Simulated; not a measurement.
System: ZrPbO₃, space group Pm-3m (No. 221).

The given structure:
```yaml
crystal:
  lattice:
    - [4.15955, 0.00000, 0.00000]
    - [0.00000, 4.15955, 0.00000]
    - [0.00000, 0.00000, 4.15955]
  atoms:
    - { symbol: Zr, position: [0.00000, 0.00000, 0.00000] }
    - { symbol: Pb, position: [0.50000, 0.50000, 0.50000] }
    - { symbol: O, position: [0.50000, 0.00000, 0.00000] }
    - { symbol: O, position: [0.00000, 0.00000, 0.50000] }
    - { symbol: O, position: [0.00000, 0.50000, 0.00000] }
```

Computed with an electronic-structure code: all atoms of one element of a crystal moved along a line, all else fixed, by plane-wave density functional theory with PAW datasets, free energies less that of the undisturbed cell, pressure positive in compression; scalar-relativistic. Level: r2SCAN, no spin polarisation.

wave cutoff 500 eV; k mesh 6×6×6; occupations Gaussian; smearing width 0.05 eV; k shift (0, 0, 0) (mesh steps); start relaxed; moved element Pb; direction (0, −0.7071, −0.7071) (Cartesian unit vector).

The points at displacement −0.225, −0.075, 0.15 and 0.3 follow from computed ones by symmetry.

What does the calculation give for the energy change, force along the direction (sum over moved atoms) and pressure against displacement? The displacement takes the values −0.3000, −0.2250, −0.1500, −0.0750, 0.0000, 0.0375, 0.0750, 0.1125, 0.1500, 0.1875, 0.2250, 0.2625, 0.3000 Å.

The energy falls towards negative values, so the start isn't a stationary minimum along this path. The energy change is −0.0194 eV/cell at displacement −0.3000 Å and −0.0194 eV/cell at 0.3000 Å; the lowest computed point is at displacement −0.3000 Å (−0.0194 eV/cell), at the edge of the range, so the minimum may lie beyond it; the curve passes over a maximum at 0.0000 Å (0.0000 eV/cell). The force along the direction (sum over moved atoms) goes from −0.0239 eV/Å at displacement −0.3000 Å to 0.0239 eV/Å at 0.3000 Å, not monotonically, with a low of −0.0909 eV/Å at −0.1500 Å and a high of 0.0950 eV/Å at 0.1875 Å, and changes sign near 0.000 Å. The pressure goes from 1.139 GPa at displacement −0.3000 Å to 1.139 GPa at 0.3000 Å, not monotonically, with a low of 0.001 GPa at 0.0000 Å.

```csv
displacement (Å),energy change (eV/cell),force along the direction (sum over moved atoms) (eV/Å),pressure (GPa)
-0.3000,-0.0194,-0.0239,1.139
-0.2250,-0.0148,-0.0868,0.629
-0.1500,-0.0078,-0.0909,0.276
-0.0750,-0.0021,-0.0554,0.069
0.0000,0.0000,0.0000,0.001
0.0375,-0.0005,0.0290,0.018
0.0750,-0.0021,0.0554,0.069
0.1125,-0.0046,0.0769,0.155
0.1500,-0.0078,0.0909,0.276
0.1875,-0.0113,0.0950,0.433
0.2250,-0.0148,0.0868,0.629
0.2625,-0.0177,0.0639,0.863
0.3000,-0.0194,0.0239,1.139
```

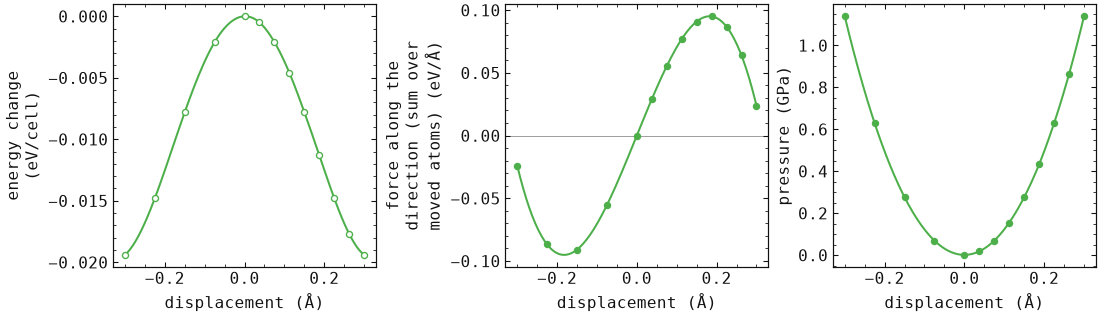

Run times: 9 of the runs behind this (r2SCAN single point; inputs of 5 atoms) took 2.3 to 6.3 s of wall time each (median 5.8 s), on one thread of AMD EPYC 9R45 (Zen 5). Launch command: `dft run input.yaml --threads 1 --pin off --max-ram 2560MiB --backend cpu --events-out ev --progress --plain --runs-dir out`. The hosts were shared, and the program was a development build.
